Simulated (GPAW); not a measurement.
System: Al₃Ni₂, space group P-3m1 (No. 164).

The given structure:
```cif
data_structure
_symmetry_space_group_name_H-M 'P 1'
_symmetry_Int_Tables_number 1
_cell_length_a 3.9942
_cell_length_b 3.9942
_cell_length_c 4.8809
_cell_angle_alpha 90.000
_cell_angle_beta 90.000
_cell_angle_gamma 120.000
_cell_volume 67.44
loop_
_atom_site_label
_atom_site_type_symbol
_atom_site_fract_x
_atom_site_fract_y
_atom_site_fract_z
_atom_site_occupancy
Ni1 Ni 0.66667 0.33333 0.85343 1
Ni2 Ni 0.33333 0.66667 0.14657 1
Al1 Al 0.66667 0.33333 0.35192 1
Al2 Al 0.33333 0.66667 0.64808 1
Al3 Al 0.00000 0.00000 0.00000 1
```

Calculation (GPAW 26.7.0): PAW DFT in plane waves, on a grid or in atomic orbitals, collinear spins; energies at scaled volumes of the given cell, shape and fractions fixed, counted from the fit's minimum, third-order Birch-Murnaghan fit. Level: LDA, collinear spin.

- k mesh: 5×5×4
- occupations: Fermi–Dirac
- smearing width: 0.05 eV
- potentials: GPAW PAW data sets (gpaw data 1.2.1)
- wave cutoff: 600 eV
- program settings: basis pw

Describe the result: the energy and pressure against volume. The volume takes the values 12.68, 12.95, 13.22, 13.49, 13.76, 14.03, 14.30 Å³/atom.

A third-order Birch–Murnaghan fit gives V0 = 13.14 Å³/atom, B0 = 155 GPa and B′ = 4.3. The energy is 8.57 meV/atom at volume 12.68 Å³/atom and 41.95 meV/atom at 14.30 Å³/atom; the lowest computed point is at volume 13.22 Å³/atom (0.19 meV/atom), and no other minimum shows. The pressure falls from 6.04 GPa at volume 12.68 Å³/atom to −10.85 GPa at 14.30 Å³/atom, and changes sign near 13.15 Å³/atom.

```json
{"volume (Å³/atom)": "12.68", "energy (meV/atom)": "8.57", "pressure (GPa)": "6.04"}
{"volume (Å³/atom)": "12.95", "energy (meV/atom)": "1.48", "pressure (GPa)": "2.40"}
{"volume (Å³/atom)": "13.22", "energy (meV/atom)": "0.19", "pressure (GPa)": "-0.86"}
{"volume (Å³/atom)": "13.49", "energy (meV/atom)": "4.11", "pressure (GPa)": "-3.78"}
{"volume (Å³/atom)": "13.76", "energy (meV/atom)": "12.69", "pressure (GPa)": "-6.40"}
{"volume (Å³/atom)": "14.03", "energy (meV/atom)": "25.45", "pressure (GPa)": "-8.75"}
{"volume (Å³/atom)": "14.30", "energy (meV/atom)": "41.95", "pressure (GPa)": "-10.85"}
```

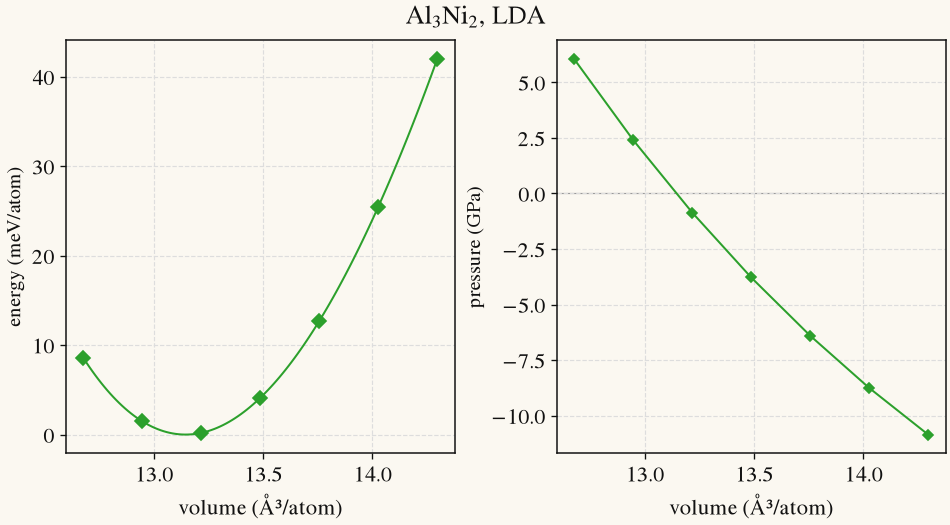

Note: coarse k mesh; nickel data set pressure off other codes; the atomic fractions, and in a volume scan the shape, are frozen while scaling, which makes layered, chain and framework solids too stiff.

The LDA equation of state behind this (5 atoms in its input) needed 6.7 min (wall time) on one thread of Arm Neoverse V2. The host was shared with other jobs, which can slow a run.
